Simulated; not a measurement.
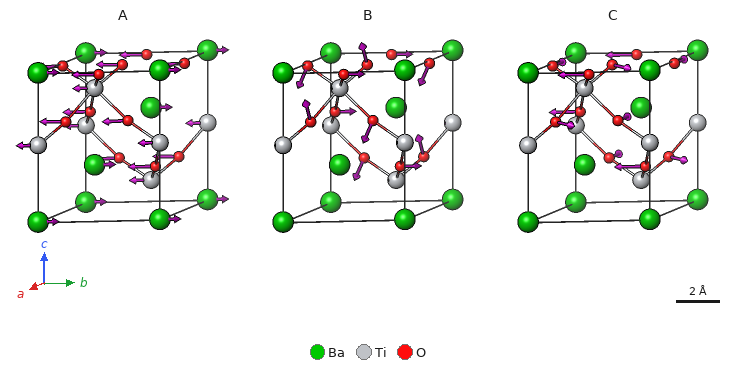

Modes of crystalline BaTiO3, space group R3m (No. 160), at the zone centre (one member of each degenerate set). The purple arrows are the displacements of the atoms (eigenvector over the root of the mass), of arbitrary overall length and sign. A ball-and-stick model of the conventional cell (3 times the calculation's cell), seen slightly off an axis. Lengths and directions refer to the drawn axes. Only the shorter bonds are drawn.

Theory: DFT PBE, scalar-relativistic, plane waves, PAW.

Frequencies are those without the non-analytic (LO–TO) term.

> Which are infrared-active and which Raman-active?

A is E, infrared- and Raman-active by symmetry (152 cm⁻¹). B is E, infrared- and Raman-active by symmetry (290 cm⁻¹). C is A₂, silent by symmetry (neither infrared- nor Raman-active) (265 cm⁻¹).

Time and hardware: the PBE phonon run behind this took 10 min (wall time) on one thread of Intel Xeon Platinum 8375C (Ice Lake), with a peak memory of 1.2 GiB. The host was shared, so the time is rough. The program was a development build.
